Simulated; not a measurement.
Start from this file.

```
B P O
1.0
     4.36217    0.00000    0.00000
     0.00000    4.36217    0.00000
     0.00000    0.00000    6.67483
B P O
2 2 8
Direct
  0.00000 0.50000 0.25000
  0.50000 0.00000 0.75000
  0.00000 0.00000 0.00000
  0.50000 0.50000 0.50000
  0.13963 0.25901 0.12720
  0.75901 0.36037 0.37280
  0.86037 0.74099 0.12720
  0.24099 0.63963 0.37280
  0.63963 0.75901 0.62720
  0.25901 0.86037 0.87280
  0.36037 0.24099 0.62720
  0.74099 0.13963 0.87280
```

**Summarise the structure in words.**

It has the composition BPO$_{4}$. It belongs to space group I-4 (No. 82) and has a body-centred tetragonal lattice. Content of the cell: 2 B, 2 P, 8 O (Z = 2). The polyhedra are BO4 tetrahedra and PO4 tetrahedra; they share corners. The coordination shell of B holds four O in a tetrahedral arrangement at 1.47 Å. P is coordinated by four O in a tetrahedral arrangement at 1.54 Å. O bonds to one B and one P in a bent arrangement (1.47 Å to B, 1.54 Å to P). The bonds build a three-dimensional framework.

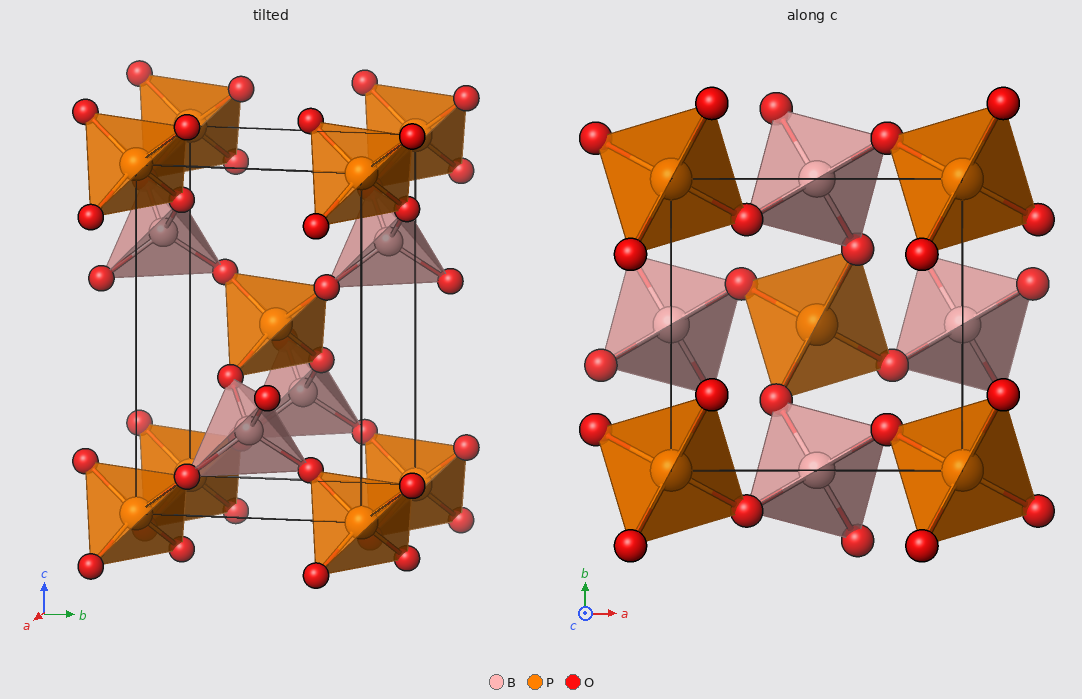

An orthographic polyhedral view of the structure, slightly off an axis and along the c axis. The lines enclose the conventional unit cell; boundary atoms appear with their images. Some atoms of the next cells are drawn as well.

The initial geometry was a structure as deposited in the Crystallography Open Database. The geometry comes from a coarse first relaxation with the program, DFT PBEsol, scalar-relativistic, plane waves, PAW.

Cost: the PBEsol cell relaxation behind this (6 atoms in its input) took 18 s of wall time on 2 threads of Arm Neoverse V2, with a peak memory of 0.38 GiB. Launch command: `dft run input.yaml --threads 2 --pin off --max-ram 7168MiB --backend cpu --events-out ev --progress --plain --runs-dir out`. The host was shared with other jobs. The program was a development build.
